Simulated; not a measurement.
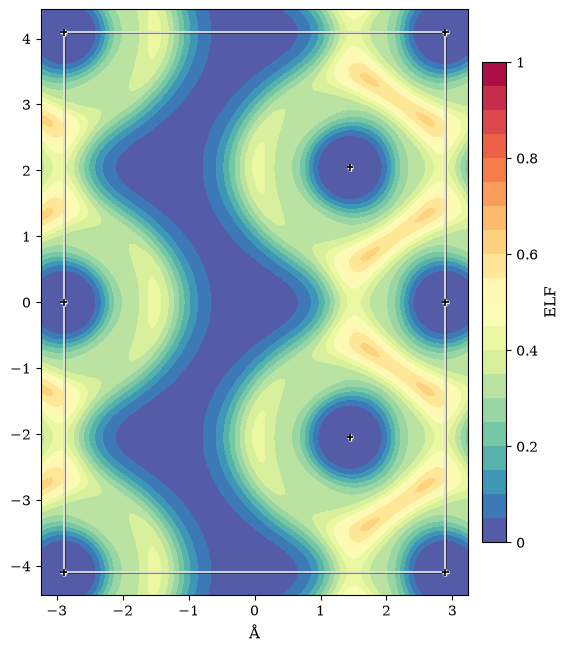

The electron localisation function on a plane through atoms (crosses mark nuclei in the plane).

All numbers below come from DFT r2SCAN, scalar-relativistic, plane waves, PAW.

Candidates:
A. Rh, a = 2.65 Å, b = 2.65 Å, c = 4.26 Å, α = 90.00°, β = 90.00°, γ = 120.00°. Space group P6₃/mmc; a structure from a database of computed crystals, not necessarily the ambient phase; changed on purpose from its base cell (equal strain along all axes, cell held, atoms relaxed: -2.0 %); computed pressure about 20 GPa in this cell; computed without spin polarisation.
B. AlGa3N4, a = 4.47 Å, b = 4.47 Å, c = 4.47 Å, α = 90.00°, β = 90.00°, γ = 90.00°. Space group P-43m; a cell that goes back to a database of computed crystals (as listed there, or changed since), not necessarily the ambient phase.
C. Sn, a = 5.79 Å, b = 5.79 Å, c = 5.79 Å, α = 90.00°, β = 90.00°, γ = 90.00°. Space group Fd-3m; a cell that goes back to a database of computed crystals (as listed there, or changed since), not necessarily the ambient phase; computed pressure about 40 GPa in this cell.

### Which system is this?

Candidate C: Sn on the (011) plane of the conventional cell, which holds Sn. Sn–Sn (2.51 Å): the ELF reaches about 0.60 near the midpoint.

Time and hardware: 3 timed runs behind this (inputs of 2 to 8 atoms) took 54 s to 2.9 min of wall time each, on 1 to 2 threads of Intel Xeon at 2.5 GHz (Skylake/Cascade Lake). Launch command of the longest: `dft run input.yaml --threads 2 --pin off --max-ram 5120MiB --backend cpu --events-out ev --progress --plain --runs-dir out`. The hosts were shared with other jobs. The program was a development build.
